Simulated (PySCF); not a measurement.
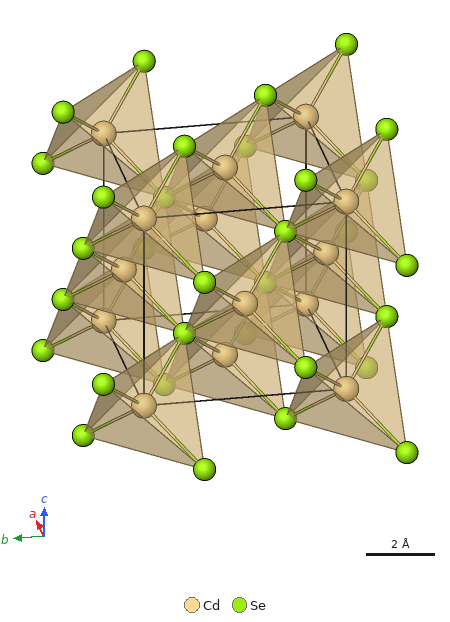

**Figure 1.** The input geometry (polyhedral view of the cell 4 times as large as that of the calculation, set on its symmetry axes, seen at an oblique angle; polyhedra are completed across the faces of the cell).

# Band-structure run, with input and output: CdSe

The run: band-structure run of CdSe (F-43m, 2 atoms in the cell). Method and program: Kohn-Sham DFT of a periodic cell in Gaussian orbitals, r2SCAN, DZVP-MOLOPT-SR/GTH-PBE (PySCF 2.14.0).

The structure derives from a Materials Project entry. The run did not end well.

The input:
```python
import json
import numpy as np
from pyscf.pbc import gto, scf, dft, df

cell = gto.Cell()
cell.basis = {'Cd': 'DZVP-MOLOPT-SR-GTH-q12', 'Se': 'DZVP-MOLOPT-SR-GTH-q6'}
cell.pseudo = {'Cd': 'GTH-PBE-q12', 'Se': 'GTH-PBE-q6'}
cell.fromfile('CdSe.cif')
cell.ke_cutoff = 78  # hartree
cell.exp_to_discard = 0.02
cell.precision = 1e-08
cell.space_group_symmetry = True
cell.symmorphic = False
cell.max_memory = 5040  # MB
cell.verbose = 4
cell.build()

res = {}
kpts = cell.make_kpts([4, 4, 4], space_group_symmetry=True, time_reversal_symmetry=True)
cell.space_group_symmetry = False  # the mesh holds the operations; no search on the supercells of the integral code
mf = dft.KRKS(cell, kpts, xc='r2scan')
mf = mf.multigrid_numint()
mf = mf.smearing(sigma=0.00183747, method='fermi')  # hartree
mf.conv_tol = 1e-07
mf.max_cycle = 60

mf.kernel()
res.update(converged=bool(mf.converged), e_tot=mf.e_tot, nelec=cell.nelectron, nao=cell.nao, mesh=list(map(int, cell.mesh)), a=cell.lattice_vectors().tolist(), coords=cell.atom_coords().tolist(),
           mo_energy=[np.real(x).tolist() for x in mf.mo_energy], mo_occ=[np.real(x).tolist() for x in mf.mo_occ])
res.update(e_free=mf.e_free, e_zero=mf.e_zero)
res.update(kpts=kpts.kpts_scaled_ibz.tolist(), weights=kpts.weights_ibz.tolist())
res['parts'] = {k: float(np.real(v)) for k, v in mf.scf_summary.items() if np.isscalar(v)}
json.dump(res, open('results.json', 'w'))
if not mf.converged:
    raise SystemExit('SCF not converged')

print('levels (eV)')
for i, kp in enumerate(res['kpts'][:40]):
    print('k %7.4f %7.4f %7.4f  ' % tuple(kp), ' '.join('%.3f' % (x * 27.211386) for x in res['mo_energy'][i][:14]))

mf = mf.to_khf()  # unfold to the whole mesh
kpts = mf.kpts
# Mulliken populations
dm, s = np.asarray(mf.make_rdm1()), np.asarray(mf.get_ovlp())
sites = cell.aoslice_by_atom()[:, 2:]
tot = np.einsum('kij,kji->i', dm, s).real / len(kpts)
res['mulliken'] = [cell.atom_charge(i) - tot[a0:a1].sum() for i, (a0, a1) in enumerate(sites)]
print('Mulliken charges', np.round(res['mulliken'], 5))

scaled = np.array([[0.0, 0.0, 0.0], [0.1, 0.0, 0.1], [0.2, 0.0, 0.2], [0.3, 0.0, 0.3], [0.4, 0.0, 0.4], [0.5, 0.0, 0.5], [0.5, 0.125, 0.625], [0.5, 0.25, 0.75], [0.375, 0.375, 0.75], [0.3125, 0.3125, 0.625], [0.25, 0.25, 0.5], [0.1875, 0.1875, 0.375], [0.125, 0.125, 0.25], [0.0625, 0.0625, 0.125], [0.0, 0.0, 0.0], [0.1, 0.1, 0.1], [0.2, 0.2, 0.2], [0.3, 0.3, 0.3], [0.4, 0.4, 0.4], [0.5, 0.5, 0.5], [0.53125, 0.4375, 0.53125], [0.5625, 0.375, 0.5625], [0.59375, 0.3125, 0.59375], [0.625, 0.25, 0.625], [0.5625, 0.25, 0.6875], [0.5, 0.25, 0.75], [0.5, 0.3, 0.7], [0.5, 0.35, 0.65], [0.5, 0.4, 0.6], [0.5, 0.45, 0.55], [0.5, 0.5, 0.5], [0.475, 0.475, 0.55], [0.45, 0.45, 0.6], [0.425, 0.425, 0.65], [0.4, 0.4, 0.7], [0.375, 0.375, 0.75], [0.625, 0.25, 0.625], [0.583333, 0.166667, 0.583333], [0.541667, 0.083333, 0.541667], [0.5, 0.0, 0.5]])  # GXWKGLUWLK,UX
e_kn = mf.get_bands(cell.get_abs_kpts(scaled))[0]
res.update(band_k=np.asarray(scaled).tolist(), bands=np.asarray(e_kn).real.tolist())
for kp, e in zip(scaled, np.asarray(e_kn).real):
    print('k %7.4f %7.4f %7.4f  ' % tuple(kp), ' '.join('%8.3f' % (x * 27.211386) for x in e[:15]))
res['done'] = True
json.dump(res, open('results.json', 'w'))
```

File CdSe.cif:
```
data_CdSe
_cell_length_a 4.34201917
_cell_length_b 4.34201917
_cell_length_c 4.34201917
_cell_angle_alpha 60.00000000
_cell_angle_beta 60.00000000
_cell_angle_gamma 60.00000000
_space_group_name_H-M_alt 'P1'
_space_group_name_Hall 'P 1'
_space_group_IT_number 1
loop_
_space_group_symop_operation_xyz
'x,y,z'
loop_
_atom_site_label
_atom_site_type_symbol
_atom_site_symmetry_multiplicity
_atom_site_Wyckoff_symbol
_atom_site_fract_x
_atom_site_fract_y
_atom_site_fract_z
_atom_site_occupancy
Cd1 Cd 1 a 0.0000000000 0.0000000000 0.0000000000 1
Se1 Se 1 a 0.2500000000 0.2500000000 0.2500000000 1
```

Command:
```bash
OMP_NUM_THREADS=4 python -u run.py > log
```

Log:
```
Discarded 0 diffused primitive functions, 0 contracted functions
time reversal: True
k-points in IBZ                         weights
  0:  0.000000,  0.000000,  0.000000    1/64
  1:  0.500000,  0.500000,  0.000000    3/64
  2:  0.500000,  0.500000,  0.500000    4/64
  3:  0.750000,  0.500000,  0.250000    6/64
  4:  0.750000,  0.750000,  0.000000    6/64
  5:  0.750000,  0.750000,  0.250000    24/64
  6:  0.750000,  0.750000,  0.500000    12/64
  7:  0.750000,  0.750000,  0.750000    8/64

******** <class 'pyscf.pbc.scf.smearing.SmearingKsymAdaptedKRKS'> ********
method = SmearingKsymAdaptedKRKS
initial guess = minao
damping factor = 0
level_shift factor = 0
DIIS = <class 'pyscf.scf.diis.CDIIS'>
diis_start_cycle = 1
diis_space = 8
diis_damp = 0
SCF conv_tol = 1e-07
SCF conv_tol_grad = None
SCF max_cycles = 60
direct_scf = True
direct_scf_tol = 1e-13

******** PBC SCF flags ********
N kpts (BZ) = 64
N kpts (IBZ) = 8
Exchange divergence treatment (exxdiv) = ewald
    madelung (= occupied orbital energy shift) = 0.09877810327899428
    Total energy shift due to Ewald probe charge = -1/2 * Nelec*madelung = -0.889002929511
DF object = <pyscf.pbc.df.fft.FFTDF object>
XC functionals = r2scan
small_rho_cutoff = 0
Uniform grid, mesh = [35 35 35]
Set gradient conv threshold to 0.000316228
nelec by numeric integration = 18.000000000000007
init E= -55.0861726613143
    sigma = 0.00183747  Optimized mu = 0.192427319422  entropy = 0.000787478551423
nelec by numeric integration = 18.000000000000675
    Total E(T) = -55.0480325237033  Free energy = -55.0480339706716  E0 = -55.0480332471875
cycle= 1 E= -55.0480325237033  delta_E= 0.0381  |g|= 0.425  |ddm|= 6.86
    sigma = 0.00183747  Optimized mu = 0.195732122429  entropy = 0.0144452643809
```

Outcome:

```json
{"quantity": "outcome", "value": "stopped at the time limit"}
{"quantity": "space group (tolerance 0.01 Å)", "value": "F-43m (216)"}
{"quantity": "hardware", "value": "4 threads of Intel Xeon @ 2.70GHz, 189 GiB of memory available, shared host"}
{"quantity": "wall time", "value": "21 min (CPU time 83 min)"}
{"quantity": "peak memory", "value": "4.7 GiB"}
```

Diagnosis:

The run was cut off by its time limit, so the output is incomplete.
